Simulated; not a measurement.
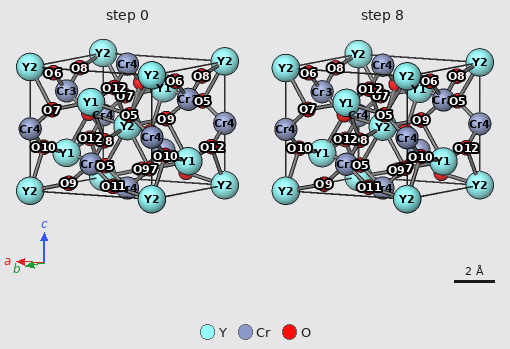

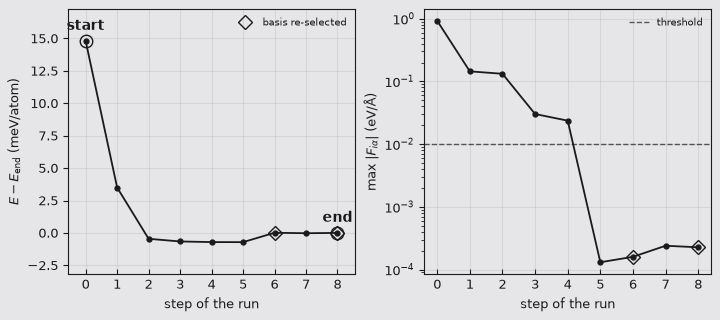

First and last geometry of a relaxation of crystalline YCrO₄ (set up in I4_1/amd), with the history of the run. The picture is a ball-and-stick view of the conventional cell (2 times the calculation's cell), seen from a free direction. Lengths and directions refer to the drawn axes.

The run lets cell and atoms move.

Method: Kohn-Sham DFT of a periodic cell, PBEsol, built-in PAW.

Input file:
```yaml
crystal:
  lattice:
    - [-3.556, 3.556, 3.1255]
    - [3.556, -3.556, 3.1255]
    - [3.556, 3.556, -3.1255]
  atoms:
    - { symbol: "Y", position: [0.75, 0.25, 0.5] }
    - { symbol: "Y", position: [0.0, 0.0, 0.0] }
    - { symbol: Cr, position: [0.25, 0.75, 0.5], spin: 3.0 }
    - { symbol: Cr, position: [0.5, 0.5, 0.0], spin: 3.0 }
    - { symbol: O, position: [0.668, 0.85, 0.182] }
    - { symbol: O, position: [0.6, 0.918, 0.682] }
    - { symbol: O, position: [0.668, 0.486, 0.818] }
    - { symbol: O, position: [0.236, 0.918, 0.318] }
    - { symbol: O, position: [0.082, 0.764, 0.682] }
    - { symbol: O, position: [0.15, 0.332, 0.818] }
    - { symbol: O, position: [0.082, 0.4, 0.318] }
    - { symbol: O, position: [0.514, 0.332, 0.182] }
hamiltonian:
  xc: pbesol
  pseudopotentials: { kind: paw }
magnetization:
  spin_polarized: true
kpoints:
  mp_grid: { grid: [6, 6, 6] }
scf:
  occupations: { method: fermi_dirac, width: 0.05 }
output:
  forces: true
  stress: true
  eigenvalues: true
relax:
  f_tol: 0.01
  max_steps: 40
  cell: { stress_tol: 0.05 }
```

Run as
```bash
dft run input.yaml --threads 4 --pin off --max-ram 11264MiB --backend cpu --events-out ev --progress --plain --runs-dir out
```

**Read the history and describe the run.**

It converged. After 6 accepted moves (8 points after the start) the energy has fallen by 14.8 meV per atom. The largest force component goes from 0.92 to 0.00023 eV/Å. The pressure goes from 1.08 to 0.00 GPa. At 2 points the geometry stayed and the basis and grid were re-selected for the new cell (energy shift of 0.7 meV per atom at most each time). The largest moves relative to the cell, 0.042 Å, are those of 8 atoms (O5, O6, O7, O8 and others). O9 goes roughly along [1 0 −3]. Y and Cr stay in place. The drawn cell changes as follows: a = b 7.112 → 7.089 Å (−0.3 %), c 6.251 → 6.197 Å (−0.9 %); the volume changes by −1.5 %. Among the contacts that change: Y1–O11 2.446 → 2.399 Å, Y1–Cr3 3.125 → 3.099 Å, Y1–O10 2.319 → 2.293 Å, Cr3–O11 1.667 → 1.691 Å. The space group stays I4_1/amd (No. 141). The run took 2.7 min on 4 threads of AMD EPYC 7R43 64-Core Processor (Zen 3) (shared host), peak memory 0.92 GiB.
